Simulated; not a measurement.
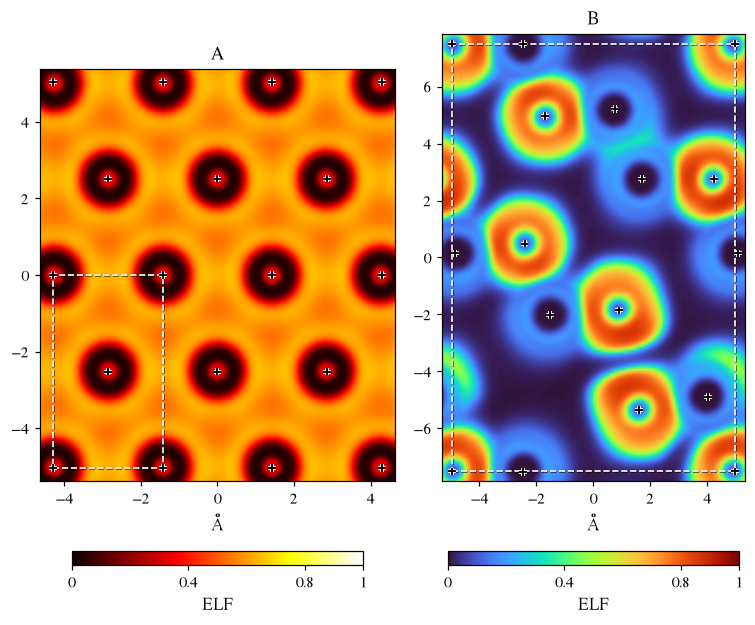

The ELF of 2 systems, each on a plane through atoms (crosses mark nuclei in the plane).

Theory: DFT PBE, scalar-relativistic, plane waves, PAW.

System 1: Al, the (011) plane of the conventional cell. Space group I4/mmm; changed on purpose from its base cell (strain +0.000 along x and y, +0.025 along z, atoms carried along); computed pressure about −2 GPa in this cell; computed without spin polarisation.

```yaml
crystal:
  lattice:
    - [2.02398, -2.02398, 0.00000]
    - [2.02398, 2.02398, 0.00000]
    - [0.00000, 0.00000, 4.14916]
  atoms:
    - { symbol: Al, position: [0.00000, 0.00000, 0.00000] }
    - { symbol: Al, position: [0.50000, 0.50000, 0.50000] }
```

System 2: ZnSe (interface cell), the (100) plane of the calculation cell. 

Q: Which map belongs to which system?

A: Panel A is system 1, Al: the plane holds Al. Al–Al (2.86 Å): the ELF peaks at about 0.65 between the atoms. Panel B is system 2, ZnSe: the plane holds Se and Zn. Zn–Se (2.45 Å): the ELF is about 0.60 at the midpoint.

Wall-clock times: PBE single point, 3.5 s on one thread of Intel Xeon Platinum 8488C (Sapphire Rapids); PBE cell relaxation (24 atoms), 6.6 min on 4 threads of AMD EPYC 9R45 (Zen 5). The times give a sense of scale, and aren't a controlled comparison. The hosts were shared, and the program was a development build.
